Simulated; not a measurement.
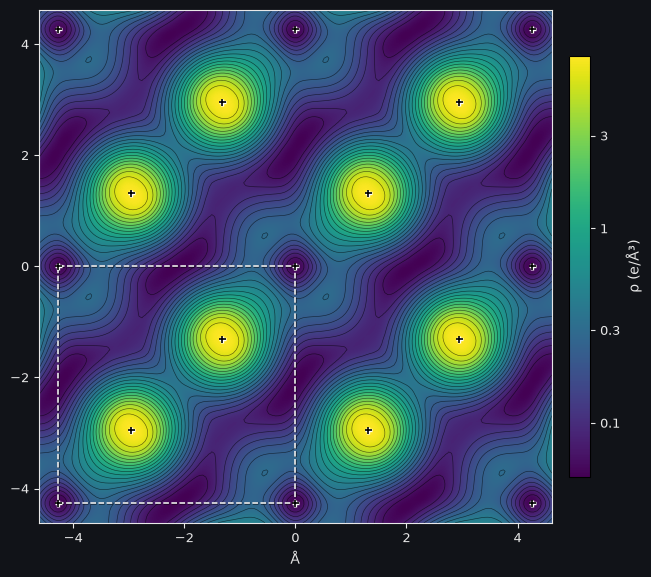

The valence pseudo-density on a plane through atoms (crosses mark nuclei in the plane).

Level of theory: DFT, PBE, plane waves, PAW.

Candidates:
A. CdS, a = 5.76 Å, b = 5.76 Å, c = 5.76 Å, α = 90.00°, β = 90.00°, γ = 90.00°. Space group F-43m; started from the zincblende prototype, which need not be the ambient phase; changed on purpose from its base cell (hydrostatic strain -2.0%); computed pressure about 6 GPa in this cell.
B. SiO₂, a = 4.27 Å, b = 4.27 Å, c = 2.72 Å, α = 90.00°, β = 90.00°, γ = 90.00°. Space group P4₂/mnm; started from the rutile prototype, which need not be the ambient phase; changed on purpose from its base cell (hydrostatic strain +2.0%); computed pressure about −7 GPa in this cell.
C. Cu₂O, a = 4.25 Å, b = 4.25 Å, c = 4.33 Å, α = 90.00°, β = 90.00°, γ = 90.00°. Space group P4₂/nnm; a cell that goes back to a database of computed crystals (as listed there, or changed since), not necessarily the ambient phase; started from the database structure prototype, which need not be the ambient phase; changed on purpose from its base cell (uniaxial z strain +2.0%); computed without spin polarisation.

**Which candidate gave the map?**

Candidate B: SiO₂ on the (001) plane of the conventional cell, which holds Si and O. Si–O (1.86 Å): ρ is about 0.76 e/Å³ halfway.

Timing: 3 timed runs behind this (PBE single point; inputs of 2 to 6 atoms) took 1 to 4.3 s of wall time each, on 2 threads of AMD EPYC 7R13 (Zen 3). Launch command of the longest: `dft run input.yaml --threads 2 --pin off --max-ram 29491MiB --backend cpu --events-out ev --progress --plain --runs-dir out`. The hosts were shared, so the times are rough. The program was a development build.
